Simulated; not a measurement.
## Single-point calculation of C

C (P1, 8 atoms in the cell), computed with DFT LDA, scalar-relativistic, plane waves, PAW, no spin polarisation.

The structure derives from an entry of the Crystallography Open Database. It belongs to a series of runs on one base structure; here: all atoms moved at random (sigma 0.03 A a component). Figures and captions count atoms from 1; the log counts them from 0 in places.

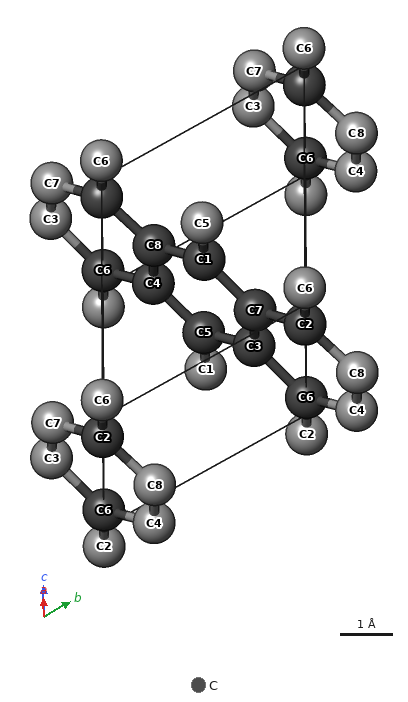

The input geometry (ball-and-stick view of the cell of the calculation, seen at an oblique angle; neighbours outside the cell are drawn fainter; atoms are numbered from 1 in the order of the input). An atom can appear more than once, as a periodic image.

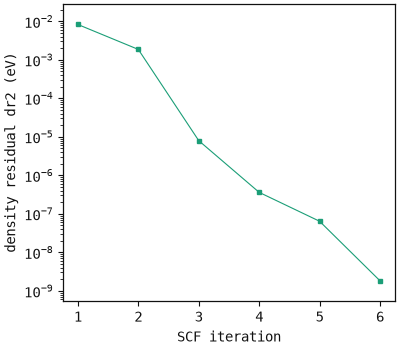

Convergence of the self-consistent field: density residual dr2 against the SCF iteration. The residual falls at every step.

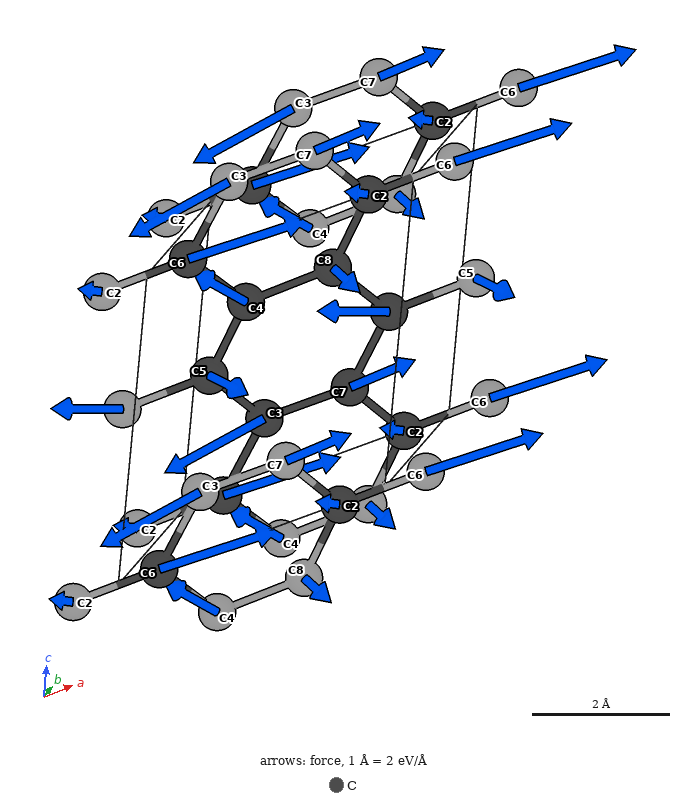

Forces on the atoms as blue arrows (ball-and-stick view of the cell of the calculation, seen slightly off an axis; neighbours outside the cell are drawn fainter; atoms are numbered from 1 in the order of the input). The largest act on C6 (3.66 eV/Å); C3 (3.36 eV/Å); C1 (2.29 eV/Å); C7 (2.11 eV/Å), among others. The geometry is not a stationary point of this energy.

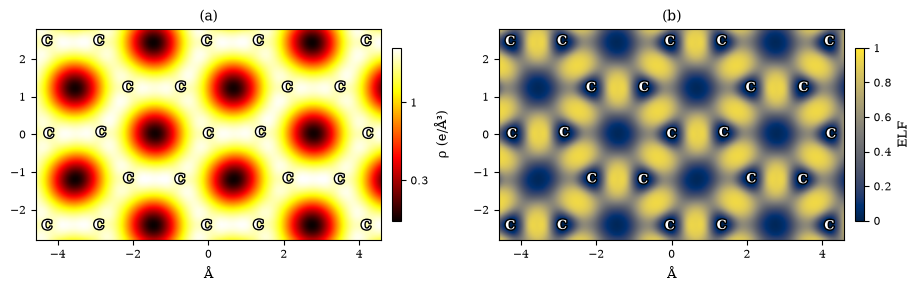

(a) valence charge density (pseudo); (b) ELF on the (011) plane of the conventional cell. C–C (1.45 Å): the density is about 1.9 e/Å³ at the midpoint; the ELF peaks at about 0.95 between the atoms, as expected for localised, shared-pair bonding. Away from the nuclei the density in this plane falls to 0.16 e/Å³ at its lowest. The plotted fields are those of the smooth pseudo-waves, so they aren't physical inside the PAW spheres.

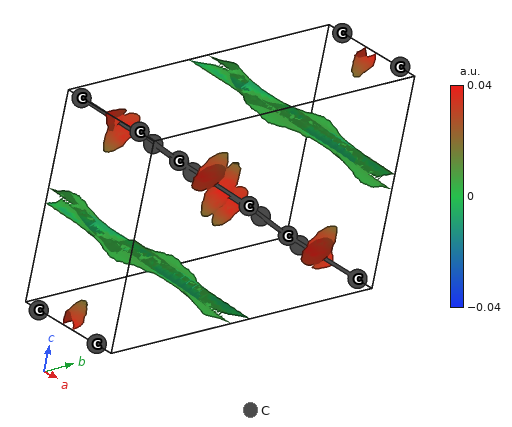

Non-covalent interaction (NCI) plot: the surface where the reduced density gradient is 0.5, for densities under 0.05 a.u., coloured by sign(λ₂)ρ; seen slightly off an axis. The outline is the cell set on symmetry axes. Sheets between layers or molecules: weak, van der Waals-like contact (green)

The input that produced these results follows, with the program's output.

### Input
```yaml
crystal:
  lattice:
    - [0.0, -4.2333014983, 0.0]
    - [-2.4455693354, -2.1166507492, -3.3597492418]
    - [2.4455693354, -2.1166507492, -3.3597492418]
  atoms:
    - { symbol: C, position: [0.8413944565, 0.5031075874, 0.4963441352] }
    - { symbol: C, position: [0.8316576364, -0.0005375409, -0.0028289209] }
    - { symbol: C, position: [0.3421416166, 0.7447521619, 0.2521650195] }
    - { symbol: C, position: [0.3386463079, 0.2492597043, 0.7460525611] }
    - { symbol: C, position: [0.1685076431, 0.4957280325, 0.5032980093] }
    - { symbol: C, position: [0.1536007007, 0.0002944707, 0.001748916] }
    - { symbol: C, position: [0.6613149955, 0.75260393, 0.2499250807] }
    - { symbol: C, position: [0.6627366433, 0.2547916541, 0.7532951991] }
basis:
  ecutwfc: 420
kpoints:
  mp_grid: { grid: [10, 10, 10] }
hamiltonian:
  xc: lda
scf:
  occupations: { method: gaussian, width: 0.03 }
output:
  forces: true
  stress: true
  eigenvalues: true
  write_density: true
  write_potential: true
  elf: true
  volumetric_format: npy
```

Launch command:
```bash
dft run input.yaml --threads 1 --pin off --max-ram 2560MiB --backend cpu --events-out ev --progress --plain --runs-dir out
```

### Output
```
Engine: dft, aarch64-unknown-linux-gnu
Pseudopotentials: kind: paw
Pseudopotential: C, paw, valence charge 4, recommended cutoff 420 eV (normal), C.paw
Functional definition: SPW92
  exchange = slater_x
  correlation = pw_c
Crystal: 8 atoms, lattice volume = 69.566 Å³
Basis set: ecut = 420 eV, 1353 PW (Γ)
Bands: 24, of which v1, the nominal top of the filled ones, is band 16 counted from 1 (15 counted from 0)
Symmetry: 1 space group operations
Space group: P1 (ITA 1), of the structure as read, at distance tolerance 4.1e-5 Å
k-points: 504 of 1000 (time reversal used)
Non-local potential: C, projectors of the file, l = 0: 2, l = 1: 2, l = 2: 1
PAW form: soft (Blöchl's): semilocal exchange-correlation on the pseudo side does not see the compensation charge
PAW frozen core: C, regenerated for the run's functional, and the local potential with it (the file was generated under x = pbe(κ = 0.804, μ = 0.2195149727645171), c = pbe(β = 0.06672455060314922))
PAW one-centre angular grid: C, 110 points (default); XC on 64 Gauss nodes
Initial density: superposition of atomic densities (neutral atoms: chi_scale 0, normalization atom), corrected by the library's trained network
Initial wavefunctions: pseudopotential atomic-orbital guess
Functional: x = slater, c = lda
SCF iter   1: F=—  HF=-1943.608973 eV  |F-HF|=—  |Δ(HF+E_count)|=         —  Δρ=5.88e-3  dr2=8.26e-3  ethr=1.77e-3  ⟨swp⟩=6.5  Hψ=59317  notcnv=0  defer=46
preconditioner: auto → none  [insulator: Δε(μ)=0.083 eV  Ē_g=15.546 eV  σ=0.030 eV  W_gap=0.59  n_scr=14 (ndim 8)  ℏωp=25.2 eV  f_vac=0.005  D(μ)=0.22/eV (n_scr^D=0)  ε∞_Penn≈3.6]
SCF iter   2: F=—  HF=-1943.607936 eV  |F-HF|=—  |Δ(HF+E_count)|=   1.04e-3  Δρ=2.81e-3  dr2=1.86e-3  ethr=2.58e-5  ⟨swp⟩=2.2  Hψ=20898  notcnv=0  defer=688
SCF iter   3: F=—  HF=-1943.607592 eV  |F-HF|=—  |Δ(HF+E_count)|=   3.44e-4  Δρ=1.10e-4  dr2=7.95e-6  ethr=5.81e-6  ⟨swp⟩=1.5  Hψ=11707  notcnv=0  defer=688
SCF iter   4: F=—  HF=-1943.607591 eV  |F-HF|=—  |Δ(HF+E_count)|=   7.02e-7  Δρ=3.21e-5  dr2=3.61e-7  ethr=2.48e-8  ⟨swp⟩=2.0  Hψ=18606  notcnv=0  defer=688
iter 5 did not close the SCF: its close was put off for the readings that it lacked (scf_convergence_deferred on its scf_iter line)
SCF iter   5: F=-1943.607591 eV  HF=-1943.607591 eV  |F-HF|=4.71e-8  |Δ(HF+E_count)|=   5.68e-8  Δρ=1.09e-5  dr2=6.41e-8  ethr=1.13e-9  ⟨swp⟩=2.0  Hψ=18624  notcnv=0  defer=688
SCF iter   6: F=-1943.607591 eV  HF=-1943.607591 eV  |F-HF|=8.55e-10  |Δ(HF+E_count)|=   2.78e-8  Δρ=2.19e-6  dr2=1.82e-9  ethr=2.00e-10  ⟨swp⟩=11.8  Hψ=87206  notcnv=0
SCF 1 converged in 6 iterations: F = -1943.607591 eV  dr2 = 1.82e-9
  greatest PAW one-centre occupation: 0.677 electrons in one spin orbital (limit 2), on the C atom at site 1 (counted from 0), in its partial waves of l = 0
SCF converged after 6 iterations
Free energy (F): -1943.607591 eV
Harris-Foulkes:  -1943.607591 eV  (|F-HF|=8.55e-10)
Internal energy: -1943.607492 eV  (E = F + TS)
E sigma→0 (E₀):  -1943.607542 eV
Entropy (-TS):   -0.000099 eV (-0.012 meV/atom)
Fermi energy:    6.927177 eV
--- Per-component energies (eV) ---
  E_band       = -72.609958
  E_kinetic    = 732.632168
  E_local      = -1246.459366  (includes V_loc(G=0)·N_el)
  E_nonlocal   = 228.828218
  E_hartree    = 374.377555
  E_xc         = -381.444001
  E_vxc        = -474.291828  (∫ρ·V_xc dr)
  E_paw        = -735.755311  (= ΣΔE_a)
  E_vpaw       = -62.073285  (= ΣTr[D̂ρ^β])
  E_aug_tail   = 0.000079  (compensation charges beyond the density's cutoff)
  E_ewald      = -916.289495
  E_core_change = 0.502660  (= ΣΔE_core)
  E_smearing   = -0.000099  (= −TS)
  E_closure    = 0.000000  (closes the sum)
  Σ components = -1943.607591   (vs F -1943.607591, Δ=0.00e0)
--- Forces (eV/Å), atoms counted from 1 ---
  atom   1  C      0.82123377     2.12324793    -0.24040960
  atom   2  C      0.07020612     0.62710991    -0.41015097
  atom   3  C     -0.96471117     3.21284775    -0.24541961
  atom   4  C      1.48649548     1.35153111    -0.45634400
  atom   5  C     -1.20117931    -1.06873785     0.13827710
  atom   6  C      0.17574057    -3.63684639     0.34705582
  atom   7  C      0.43053918    -2.04708908     0.28233605
  atom   8  C     -0.81832306    -0.56206315     0.58465287
  max |Σ_I F_I| component: 2.35e-6 eV/Å
--- Stress (GPa, compression-positive) ---
       -2.458868      -0.838684       0.068298
       -0.838684       5.177084       0.244922
        0.068298       0.244922      -0.055344
  P = ⅓ Tr σ = 0.8876 GPa (8.876 kbar)
--- Band table (eV; the first three rows and the last of 504) ---
  k-point 0: bands = ["-12.7717", "-8.2134", "-8.1761", "-6.9372", "-6.5836", "-3.4053", "-3.3770", "-2.4673", "-2.4623", "0.1355", "0.5988", "3.2478", "3.2878", "3.4151", "4.0222", "4.3923", "7.3939", "10.4970", "10.5800", "10.7197", "14.4431", "14.7272", "15.9497", "18.0576"]
  k-point 1: bands = ["-12.7194", "-8.9711", "-7.4140", "-6.8793", "-6.5471", "-4.1006", "-3.1258", "-2.5970", "-1.7411", "0.1250", "0.4009", "2.4007", "3.3193", "4.0363", "4.1950", "4.3225", "7.4356", "9.6164", "10.8242", "11.5280", "14.7063", "14.7639", "16.1486", "17.5126"]
  k-point 2: bands = ["-12.5632", "-9.7019", "-6.9190", "-6.5336", "-6.3867", "-4.7331", "-3.6446", "-1.7578", "-0.9703", "-0.1427", "0.1059", "1.6610", "3.0473", "3.6894", "4.3299", "5.2922", "7.5433", "8.6690", "11.3440", "12.4689", "14.8488", "15.4616", "16.6219", "16.9919"]
  k-point 503: bands = ["-11.2071", "-11.0960", "-7.3221", "-7.2764", "-6.3306", "-6.2549", "-0.7666", "-0.6540", "0.2971", "0.3594", "0.7644", "0.8677", "1.9442", "2.2754", "4.3214", "4.3986", "8.5195", "8.6498", "13.9192", "14.0598", "14.3658", "14.4942", "14.9089", "15.0610"]
```

### Key numbers

```csv
quantity,value
outcome,converged
space group (tolerance 0.01 Å),P1 (1)
electrons treated,32
free energy,−1943.6076 eV
Fermi energy,6.927 eV
gap on the k-point mesh,none (metallic)
pressure,0.89 GPa
largest force (length of the vector),3.658 eV/Å
hardware,"1 thread of Arm Neoverse V2, 128 GiB of memory available, shared host"
wall time,99 s
peak memory,0.83 GiB
```
